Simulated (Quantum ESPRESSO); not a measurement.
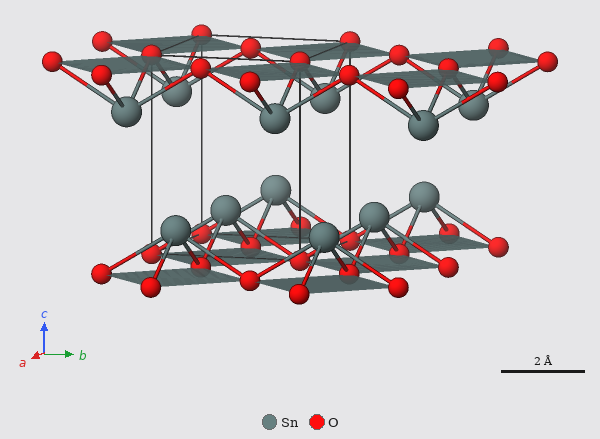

*The input geometry (polyhedral view of the cell of the calculation, repeated 2 × 2 × 1, seen slightly off an axis; polyhedra are completed across the faces of the cell). An atom can appear more than once, as a periodic image.*

## Run report: SnO, band-structure run (part 1 of 2)

SnO (P4/nmm, 4 atoms in the cell), computed with Kohn-Sham DFT of a periodic cell, PBEsol, GBRV 1.5 PBEsol, no spin polarisation (Quantum ESPRESSO 7.5).

The structure derives from a Materials Project entry.

Output:
```
This program is part of the open-source Quantum ESPRESSO suite
     for quantum simulation of materials; please cite
         "P. Giannozzi et al., J. Phys.:Condens. Matter 21 395502 (2009);
         "P. Giannozzi et al., J. Phys.:Condens. Matter 29 465901 (2017);
         "P. Giannozzi et al., J. Chem. Phys. 152 154105 (2020);
          URL
     in publications or presentations arising from this work. More details at

     Message from routine setup:
     using ibrav=0 with symmetry is DISCOURAGED, use correct ibrav instead

     K-points division:     npool     =       2
     Subspace diagonalization in iterative solution of the eigenvalue problem:
     a serial algorithm will be used

     G-vector sticks info
     --------------------
     sticks:   dense  smooth     PW     G-vecs:    dense   smooth      PW
     Sum        2241    1117    325               102749    36285    5655

     Using Slab Decomposition

     bravais-lattice index     =            0
     lattice parameter (alat)  =       8.0000  a.u.
     unit-cell volume          =     479.6486 (a.u.)^3
     number of atoms/cell      =            4
     number of atomic types    =            2
     number of electrons       =        40.00
     number of Kohn-Sham states=           28
     kinetic-energy cutoff     =      68.0000  Ry
     charge density cutoff     =     544.0000  Ry
     scf convergence threshold =      8.0E-10
     mixing beta               =       0.5000
     number of iterations used =            8  plain     mixing
     Exchange-correlation= SLA  PW   PSX  PSC
                           (   1   4  10   8   0   0   0)

     celldm(1)=   8.000000  celldm(2)=   0.000000  celldm(3)=   0.000000
     celldm(4)=   0.000000  celldm(5)=   0.000000  celldm(6)=   0.000000

     crystal axes: (cart. coord. in units of alat)
               a(1) = (   0.900855   0.000000   0.000000 )
               a(2) = (   0.000000   0.900855   0.000000 )
               a(3) = (   0.000000   0.000000   1.154366 )

     reciprocal axes: (cart. coord. in units 2 pi/alat)
               b(1) = (  1.110057  0.000000  0.000000 )
               b(2) = (  0.000000  1.110057  0.000000 )
               b(3) = (  0.000000  0.000000  0.866276 )

     PseudoPot. # 1 for Sn read from file:
     sn_pbesol_v1.4.uspp.F.UPF
     Pseudo is Ultrasoft + core correction, Zval = 14.0
     Generated by new atomic code, or converted to UPF format
     Using radial grid of  891 points,  6 beta functions with:
                l(1) =   0
                l(2) =   0
                l(3) =   1
                l(4) =   1
                l(5) =   2
                l(6) =   2
     Q(r) pseudized with  8 coefficients,  rinner =    1.350   1.350   1.350
                                                       1.350   1.350

     PseudoPot. # 2 for O  read from file:
     o_pbesol_v1.2.uspp.F.UPF
     Pseudo is Ultrasoft + core correction, Zval =  6.0
     Generated by new atomic code, or converted to UPF format
     Using radial grid of  737 points,  5 beta functions with:
                l(1) =   0
                l(2) =   0
                l(3) =   1
                l(4) =   1
                l(5) =   2
     Q(r) pseudized with  8 coefficients,  rinner =    0.900   0.900   0.900
                                                       0.900   0.900

     atomic species   valence    mass     pseudopotential
     Sn               14.00   118.71000     Sn( 1.00)
     O                 6.00    15.99900     O ( 1.00)

     16 Sym. Ops., with inversion, found ( 8 have fractional translation)

   Cartesian axes

     site n.     atom                  positions (alat units)
         1        Sn     tau(   1) = (   0.4504275   0.0000000   0.8826584  )
         2        Sn     tau(   2) = (   0.0000000   0.4504275   0.2717076  )
         3        O      tau(   3) = (   0.0000000   0.0000000   0.0000000  )
         4        O      tau(   4) = (   0.4504275   0.4504275   0.0000000  )

     number of k points=    40  Fermi-Dirac smearing, width (Ry)=  0.0037
                       cart. coord. in units 2pi/alat
        k(    1) = (   0.0000000   0.0000000   0.0000000), wk =   0.0068027
        k(    2) = (   0.0000000   0.0000000   0.1443794), wk =   0.0136054
        k(    3) = (   0.0000000   0.0000000   0.2887588), wk =   0.0136054
        k(    4) = (   0.0000000   0.0000000  -0.4331382), wk =   0.0068027
        k(    5) = (   0.0000000   0.1585795   0.0000000), wk =   0.0272109
        k(    6) = (   0.0000000   0.1585795   0.1443794), wk =   0.0544218
        k(    7) = (   0.0000000   0.1585795   0.2887588), wk =   0.0544218
        k(    8) = (   0.0000000   0.1585795  -0.4331382), wk =   0.0272109
        k(    9) = (   0.0000000   0.3171590   0.0000000), wk =   0.0272109
        k(   10) = (   0.0000000   0.3171590   0.1443794), wk =   0.0544218
        k(   11) = (   0.0000000   0.3171590   0.2887588), wk =   0.0544218
        k(   12) = (   0.0000000   0.3171590  -0.4331382), wk =   0.0272109
        k(   13) = (   0.0000000   0.4757386   0.0000000), wk =   0.0272109
        k(   14) = (   0.0000000   0.4757386   0.1443794), wk =   0.0544218
        k(   15) = (   0.0000000   0.4757386   0.2887588), wk =   0.0544218
        k(   16) = (   0.0000000   0.4757386  -0.4331382), wk =   0.0272109
        k(   17) = (   0.1585795   0.1585795   0.0000000), wk =   0.0272109
        k(   18) = (   0.1585795   0.1585795   0.1443794), wk =   0.0544218
        k(   19) = (   0.1585795   0.1585795   0.2887588), wk =   0.0544218
        k(   20) = (   0.1585795   0.1585795  -0.4331382), wk =   0.0272109
        k(   21) = (   0.1585795   0.3171590   0.0000000), wk =   0.0544218
        k(   22) = (   0.1585795   0.3171590   0.1443794), wk =   0.1088435
        k(   23) = (   0.1585795   0.3171590   0.2887588), wk =   0.1088435
        k(   24) = (   0.1585795   0.3171590  -0.4331382), wk =   0.0544218
        k(   25) = (   0.1585795   0.4757386   0.0000000), wk =   0.0544218
        k(   26) = (   0.1585795   0.4757386   0.1443794), wk =   0.1088435
        k(   27) = (   0.1585795   0.4757386   0.2887588), wk =   0.1088435
        k(   28) = (   0.1585795   0.4757386  -0.4331382), wk =   0.0544218
        k(   29) = (   0.3171590   0.3171590   0.0000000), wk =   0.0272109
        k(   30) = (   0.3171590   0.3171590   0.1443794), wk =   0.0544218
        k(   31) = (   0.3171590   0.3171590   0.2887588), wk =   0.0544218
        k(   32) = (   0.3171590   0.3171590  -0.4331382), wk =   0.0272109
        k(   33) = (   0.3171590   0.4757386   0.0000000), wk =   0.0544218
        k(   34) = (   0.3171590   0.4757386   0.1443794), wk =   0.1088435
        k(   35) = (   0.3171590   0.4757386   0.2887588), wk =   0.1088435
        k(   36) = (   0.3171590   0.4757386  -0.4331382), wk =   0.0544218
        k(   37) = (   0.4757386   0.4757386   0.0000000), wk =   0.0272109
        k(   38) = (   0.4757386   0.4757386   0.1443794), wk =   0.0544218
        k(   39) = (   0.4757386   0.4757386   0.2887588), wk =   0.0544218
        k(   40) = (   0.4757386   0.4757386  -0.4331382), wk =   0.0272109

     Dense  grid:   102749 G-vectors     FFT dimensions: (  54,  54,  72)

     Smooth grid:    36285 G-vectors     FFT dimensions: (  40,  40,  50)

     Check: negative core charge=   -0.000001

     Initial potential from superposition of free atoms

     starting charge      37.9999, renormalised to      40.0000
     Starting wfcs are   26 randomized atomic wfcs +    2 random wfcs

     Self-consistent Calculation

     iteration #  1     ecut=    68.00 Ry     beta= 0.50
     Davidson diagonalization with overlap
     ethr =  1.00E-02,  avg # of iterations =  6.7

     total energy              =    -382.08352352 Ry
     estimated scf accuracy    <       1.33278921 Ry

     iteration #  2     ecut=    68.00 Ry     beta= 0.50
     Davidson diagonalization with overlap
     ethr =  3.33E-03,  avg # of iterations =  2.2

     total energy              =    -382.33500772 Ry
     estimated scf accuracy    <       0.18080498 Ry

     iteration #  3     ecut=    68.00 Ry     beta= 0.50
     Davidson diagonalization with overlap
     ethr =  4.52E-04,  avg # of iterations =  2.2

     total energy              =    -382.37904546 Ry
     estimated scf accuracy    <       0.07494355 Ry

     iteration #  4     ecut=    68.00 Ry     beta= 0.50
     Davidson diagonalization with overlap
     ethr =  1.87E-04,  avg # of iterations =  1.6

     total energy              =    -382.39078096 Ry
     estimated scf accuracy    <       0.00218060 Ry

     iteration #  5     ecut=    68.00 Ry     beta= 0.50
     Davidson diagonalization with overlap
     ethr =  5.45E-06,  avg # of iterations =  3.9

     total energy              =    -382.39131861 Ry
     estimated scf accuracy    <       0.00019182 Ry

     iteration #  6     ecut=    68.00 Ry     beta= 0.50
     Davidson diagonalization with overlap
     ethr =  4.80E-07,  avg # of iterations =  3.2

     total energy              =    -382.39137838 Ry
     estimated scf accuracy    <       0.00001352 Ry

     iteration #  7     ecut=    68.00 Ry     beta= 0.50
     Davidson diagonalization with overlap
     ethr =  3.38E-08,  avg # of iterations =  3.7

     total energy              =    -382.39138472 Ry
     estimated scf accuracy    <       0.00000492 Ry

     iteration #  8     ecut=    68.00 Ry     beta= 0.50
     Davidson diagonalization with overlap
     ethr =  1.23E-08,  avg # of iterations =  2.0

     total energy              =    -382.39138589 Ry
     estimated scf accuracy    <       0.00000013 Ry

     iteration #  9     ecut=    68.00 Ry     beta= 0.50
     Davidson diagonalization with overlap
     ethr =  3.16E-10,  avg # of iterations =  4.5

     total energy              =    -382.39138598 Ry
     estimated scf accuracy    <       0.00000004 Ry

     iteration # 10     ecut=    68.00 Ry     beta= 0.50
     Davidson diagonalization with overlap
     ethr =  1.07E-10,  avg # of iterations =  2.0

     total energy              =    -382.39138598 Ry
     estimated scf accuracy    <       0.00000001 Ry

     iteration # 11     ecut=    68.00 Ry     beta= 0.50
     Davidson diagonalization with overlap
     ethr =  2.66E-11,  avg # of iterations =  3.5

     total energy              =    -382.39138598 Ry
     estimated scf accuracy    <          1.2E-09 Ry

     iteration # 12     ecut=    68.00 Ry     beta= 0.50
     Davidson diagonalization with overlap
     ethr =  3.08E-12,  avg # of iterations =  2.0

     End of self-consistent calculation

          k = 0.0000 0.0000 0.0000 (  4533 PWs)   bands (ev):

   -12.2971 -11.8642 -11.8630 -11.8630 -11.8180 -11.8084 -11.7637 -11.7594
   -11.7374 -11.7374 -10.4801  -7.7817   1.9218   3.0155   3.3409   3.3409
     6.1659   6.4606   6.4606   9.6095  11.6245  13.7944  14.3567  14.3567
    15.2333  15.2333  16.3753  16.7912

          k = 0.0000 0.0000 0.1444 (  4572 PWs)   bands (ev):

   -12.2934 -11.8679 -11.8572 -11.8572 -11.8153 -11.8052 -11.7666 -11.7626
   -11.7439 -11.7439 -10.4715  -7.7819   1.3136   3.3666   3.3666   3.8989
     6.1494   6.4569   6.4569   9.3541  11.3295  13.6033  13.6033  13.9047
    16.1428  16.1428  16.2797  16.9984

          k = 0.0000 0.0000 0.2888 (  4572 PWs)   bands (ev):

   -12.2859 -11.8755 -11.8430 -11.8430 -11.8083 -11.7963 -11.7736 -11.7712
   -11.7595 -11.7595 -10.4541  -7.7822   0.7023   3.4193   3.4193   5.3042
     6.1170   6.4486   6.4486   8.4338  11.1627  12.8833  12.8833  13.5706
    16.8284  17.2059  17.2059  17.4833

          k = 0.0000 0.0000-0.4331 (  4560 PWs)   bands (ev):

   -12.2820 -11.8794 -11.8333 -11.8333 -11.8034 -11.7867 -11.7807 -11.7785
   -11.7699 -11.7699 -10.4453  -7.7823   0.4834   3.4463   3.4463   6.1010
     6.4167   6.4441   6.4441   7.4355  11.2050  12.6234  12.6234  13.2856
    17.3651  17.6557  17.6557  17.7807

          k = 0.0000 0.1586 0.0000 (  4575 PWs)   bands (ev):

   -12.2860 -11.8690 -11.8590 -11.8586 -11.8218 -11.8203 -11.8009 -11.7674
   -11.7413 -11.7354 -10.3030  -7.8864   1.8437   3.0360   3.4450   3.4748
     5.8621   6.2776   6.2925   9.5875  12.2095  13.0089  14.2873  14.4838
    14.7394  15.3513  16.6177  18.2747

          k = 0.0000 0.1586 0.1444 (  4552 PWs)   bands (ev):

   -12.2832 -11.8769 -11.8559 -11.8520 -11.8248 -11.8167 -11.7968 -11.7718
   -11.7436 -11.7391 -10.2944  -7.8859   1.3614   3.2351   3.4987   3.9345
     5.8608   6.2747   6.3368   9.3702  11.8749  12.5438  13.7776  14.5559
    15.3187  16.1781  16.7135  18.3008

          k = 0.0000 0.1586 0.2888 (  4559 PWs)   bands (ev):

   -12.2773 -11.8863 -11.8480 -11.8445 -11.8300 -11.8137 -11.7871 -11.7760
   -11.7514 -11.7487 -10.2770  -7.8850   0.8107   3.3388   3.5476   4.7611
     5.9059   6.2681   6.6312   8.6301  11.5334  11.9263  13.0886  14.6302
    16.2797  17.1159  17.2887  18.4506

          k = 0.0000 0.1586-0.4331 (  4552 PWs)   bands (ev):

   -12.2743 -11.8901 -11.8419 -11.8412 -11.8321 -11.8176 -11.7796 -11.7710
   -11.7599 -11.7563 -10.2683  -7.8845   0.6070   3.3814   3.5726   5.0288
     5.9524   6.2645   7.4938   7.5701  11.4589  11.6825  12.8387  14.5264
    16.9471  17.4928  17.6137  18.5497

          k = 0.0000 0.3172 0.0000 (  4543 PWs)   bands (ev):

   -12.2554 -11.9911 -11.8474 -11.8472 -11.8264 -11.8250 -11.7804 -11.7745
   -11.7522 -11.7359  -9.8625  -8.2004   1.7615   2.8816   3.7729   3.8583
     5.4236   5.7857   6.0401   8.8976  12.3632  13.1433  14.2878  14.8400
    14.9504  15.6034  16.9913  20.4701

          k = 0.0000 0.3172 0.1444 (  4548 PWs)   bands (ev):

   -12.2547 -11.9984 -11.8524 -11.8416 -11.8278 -11.8233 -11.7770 -11.7762
   -11.7476 -11.7376  -9.8540  -8.1981   1.5056   3.0000   3.8337   3.8773
     5.4419   5.7857   6.2566   8.8185  12.0102  12.9389  14.2770  14.5326
    15.3097  16.1516  17.2605  20.2433

          k = 0.0000 0.3172 0.2888 (  4557 PWs)   bands (ev):

   -12.2533 -12.0115 -11.8559 -11.8320 -11.8317 -11.8305 -11.7684 -11.7675
   -11.7451 -11.7429  -9.8370  -8.1934   1.1249   3.2254   3.7923   3.9159
     5.4217   5.7852   6.9515   8.5314  11.3287  12.7018  13.6879  15.2563
    15.6650  16.6730  17.7908  19.9066

          k = 0.0000 0.3172-0.4331 (  4544 PWs)   bands (ev):

   -12.2526 -12.0174 -11.8544 -11.8398 -11.8319 -11.8278 -11.7615 -11.7579
   -11.7483 -11.7481  -9.8285  -8.1911   0.9690   3.4096   3.6545   3.9356
     5.4037   5.7847   7.6353   8.0891  10.9950  12.6280  13.4697  15.6912
    15.8397  16.8388  17.8677  20.0686

          k = 0.0000 0.4757 0.0000 (  4541 PWs)   bands (ev):

   -12.2029 -12.1169 -11.8362 -11.8320 -11.8299 -11.8223 -11.7760 -11.7664
   -11.7554 -11.7397  -9.2889  -8.6962   1.9245   2.3841   4.3011   4.4374
     4.9259   5.1219   6.4570   7.5831  12.5507  12.9295  15.1426  15.3205
    15.5493  15.6629  17.6093  18.7811

          k = 0.0000 0.4757 0.1444 (  4533 PWs)   bands (ev):

   -12.2051 -12.1219 -11.8461 -11.8355 -11.8292 -11.8218 -11.7695 -11.7576
   -11.7529 -11.7391  -9.2815  -8.6912   1.8308   2.4082   4.1509   4.4496
     4.8189   5.1271   6.7823   7.7431  12.3254  12.8342  15.0108  15.1741
    15.7435  15.7536  17.9719  19.0693

          k = 0.0000 0.4757 0.2888 (  4536 PWs)   bands (ev):

   -12.2095 -12.1315 -11.8575 -11.8490 -11.8241 -11.8207 -11.7554 -11.7472
   -11.7469 -11.7386  -9.2668  -8.6812   1.6576   2.4504   3.9163   4.4741
     4.6444   5.1375   7.4216   7.9833  11.8761  12.6591  14.6194  15.5284
    15.7281  16.0941  18.3715  19.2286

          k = 0.0000 0.4757-0.4331 (  4516 PWs)   bands (ev):

   -12.2117 -12.1362 -11.8610 -11.8561 -11.8217 -11.8202 -11.7477 -11.7441
   -11.7433 -11.7394  -9.2594  -8.6762   1.5760   2.4711   3.8146   4.4866
     4.5744   5.1427   7.8156   8.0080  11.6442  12.5814  14.4624  15.6870
    15.8793  16.2952  18.2055  18.9830

          k = 0.1586 0.1586 0.0000 (  4555 PWs)   bands (ev):

   -12.2771 -11.9003 -11.8657 -11.8526 -11.8432 -11.8175 -11.7948 -11.7693
   -11.7364 -11.7342 -10.1475  -7.9723   1.6931   2.9791   3.3341   3.9089
     5.6648   5.7265   6.6579   9.5303  12.6392  12.8858  13.5030  14.1971
    14.6820  15.6164  17.7096  18.7891

          k = 0.1586 0.1586 0.1444 (  4547 PWs)   bands (ev):
```

Run time: the PBEsol band structure behind this (4 atoms in its input) took 2.1 min of wall time on 2 MPI ranks of Arm Neoverse V1. The host was shared with other jobs.
